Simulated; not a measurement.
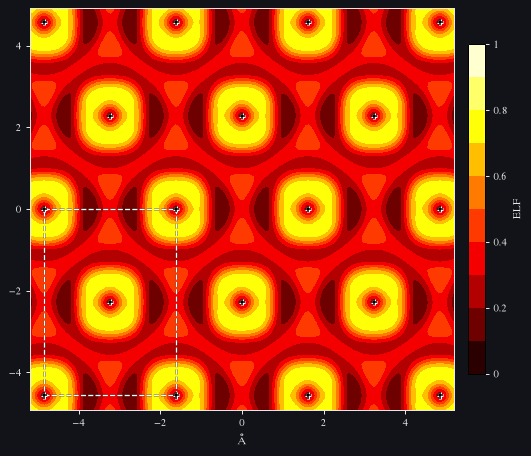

The ELF on a plane through atoms (crosses mark nuclei in the plane).

Computed with Kohn-Sham DFT of a periodic cell, PBE0, built-in PAW.

Candidates:
A. Mo, a = 3.23 Å, b = 3.23 Å, c = 3.23 Å, α = 90.00°, β = 90.00°, γ = 90.00°. Space group Im-3m; a cell that goes back to a database of computed crystals (as listed there, or changed since), not necessarily the ambient phase; computed pressure about −20 GPa in this cell.
B. Al, a = 4.05 Å, b = 4.05 Å, c = 4.05 Å, α = 90.00°, β = 90.00°, γ = 90.00°. Space group Fm-3m.
C. Si, a = 2.60 Å, b = 2.60 Å, c = 2.45 Å, α = 90.00°, β = 90.00°, γ = 120.00°. Space group P6/mmm; a cell that goes back to a database of computed crystals (as listed there, or changed since), not necessarily the ambient phase; computed pressure about 2 GPa in this cell.

> Which candidate gave the map?

Candidate A: Mo on the (011) plane of the conventional cell, which holds Mo. Mo–Mo (2.80 Å): the ELF is about 0.35 at the midpoint.

Cost: 3 timed runs behind this (PBE0 single point) took 11 to 23 s of wall time each, on one NVIDIA H100 GPU, with 2 threads of AMD EPYC 7R13 (Zen 3). The hosts were shared with other jobs. The program was a development build.
